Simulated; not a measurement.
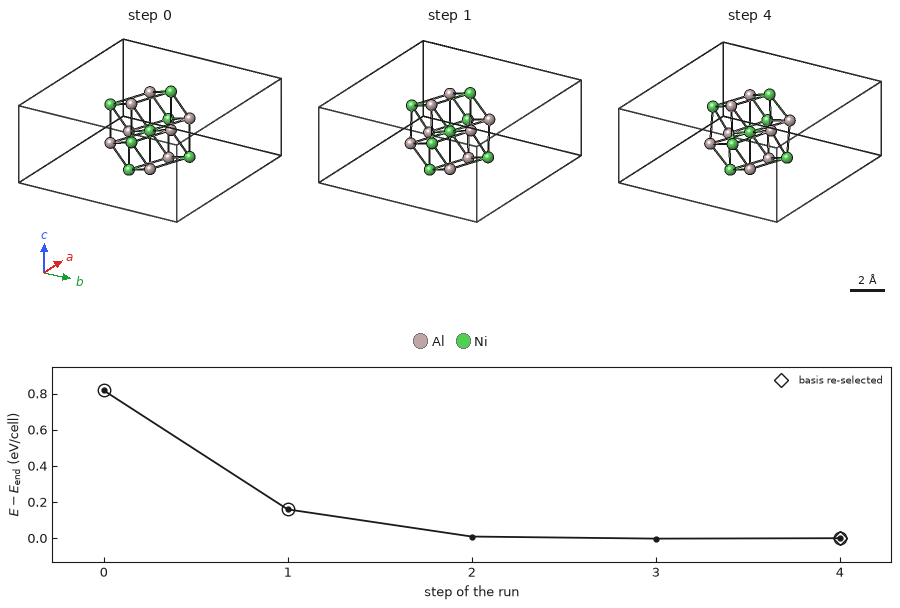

Frames of a relaxation of a wire of composition AlNi, marked on the history of the run. A ball-and-stick model of the cell of the calculation, with the vacuum cut short, seen from a free direction.

Case: wire along [1 1 1], 14 atoms a period.

All numbers below come from an electronic-structure code, DFT PBE, scalar-relativistic, plane waves, PAW.

The input:
```yaml
crystal:
  lattice:
    - [13.7, 0.0, 0.0]
    - [0.0, 13.4, 0.0]
    - [0.0, 0.0, 5.0109676715]
  atoms:
    - { symbol: Al, position: [0.5, 0.5, 0.0] }
    - { symbol: Al, position: [0.4137885834, 0.3473344041, 0.3333333333] }
    - { symbol: Al, position: [0.4137885834, 0.6526655959, 0.3333333333] }
    - { symbol: Al, position: [0.3275771669, 0.5, 0.6666666667] }
    - { symbol: Al, position: [0.6724228331, 0.5, 0.3333333333] }
    - { symbol: Al, position: [0.5862114166, 0.3473344041, 0.6666666667] }
    - { symbol: Al, position: [0.5862114166, 0.6526655959, 0.6666666667] }
    - { symbol: Ni, position: [0.3275771669, 0.5, 0.1666666667] }
    - { symbol: Ni, position: [0.5862114166, 0.3473344041, 0.1666666667] }
    - { symbol: Ni, position: [0.5862114166, 0.6526655959, 0.1666666667] }
    - { symbol: Ni, position: [0.5, 0.5, 0.5] }
    - { symbol: Ni, position: [0.4137885834, 0.3473344041, 0.8333333333] }
    - { symbol: Ni, position: [0.4137885834, 0.6526655959, 0.8333333333] }
    - { symbol: Ni, position: [0.6724228331, 0.5, 0.8333333333] }
basis:
  ecutwfc: 420
kpoints:
  mp_grid: { grid: [1, 1, 11] }
hamiltonian:
  xc: pbe
scf:
  occupations: { method: gaussian, width: 0.05 }
output:
  forces: true
  stress: true
  eigenvalues: true
  populations: true
  write_density: true
  write_potential: true
  elf: true
  volumetric_format: npy
relax:
  adjacent_minimum: "off"
  f_tol: 0.02
  max_steps: 45
  cell: { fix: [a, b, alpha, beta, gamma], stress_tol: 0.03 }
```

Launched with:
```bash
dft run input.yaml --threads 4 --pin off --max-ram 9216MiB --backend cpu --events-out ev --progress --plain --runs-dir out
```

Describe the path.

The largest moves relative to the structure's centre, 0.15 Å, are those of Ni8, Ni9, Ni10, Ni12, Ni13 and Ni14. By element the largest moves are Ni 0.15 Å, Al 0.02 Å. Along the periodic axis the drawn cell goes c 5.011 → 4.819 Å (−3.8 %). Some distances before and after: Al1–Ni10 2.505 → 2.344 Å, Al2–Ni12 2.505 → 2.402 Å, Al1–Ni11 2.505 → 2.409 Å, Al2–Ni12 (another image) 2.505 → 2.428 Å. Among the angles between lasting bonds that change: Al2–Ni12–Al2 180.0° → 172.1°, Ni10–Al7–Ni10 180.0° → 172.1°, Ni13–Al7–Ni14 109.5° → 103.0°. The energy falls by 0.817 eV per cell of the calculation in 3 accepted moves (4 points after the start). Largest force component: 1 eV/Å at the start, 0.011 eV/Å at the end. At 1 point the geometry stayed and the basis and grid were re-selected for the new cell (energy shift of 2.4 meV per cell of the calculation at most each time). Energy changes below include the shifts from bases selected anew. From step 0 to 1: Ni atoms move most (0.09 Å), energy −0.658 eV per cell of the calculation. From step 1 to 4: Ni atoms move most (0.06 Å), energy −0.159 eV per cell of the calculation.

```json
{"step": "0", "E − E(0), meV/atom": "0.00", "largest force component, eV/Å": "1.0329", "note": ""}
{"step": "1", "E − E(0), meV/atom": "-46.98", "largest force component, eV/Å": "0.4877", "note": ""}
{"step": "2", "E − E(0), meV/atom": "-57.71", "largest force component, eV/Å": "0.1622", "note": ""}
{"step": "3", "E − E(0), meV/atom": "-58.53", "largest force component, eV/Å": "0.0109", "note": ""}
{"step": "4", "E − E(0), meV/atom": "-58.36", "largest force component, eV/Å": "0.0111", "note": "same geometry, new basis"}
```

Limits of the set-up: the k-point mesh may be coarse for a cell with partly filled bands.

Run time: the PBE cell relaxation behind this (14 atoms in its input) took 38 s of wall time on 4 threads of Intel Xeon 6975P-C (Granite Rapids), with a peak memory of 2.2 GiB. The host was shared, and the program was a development build.
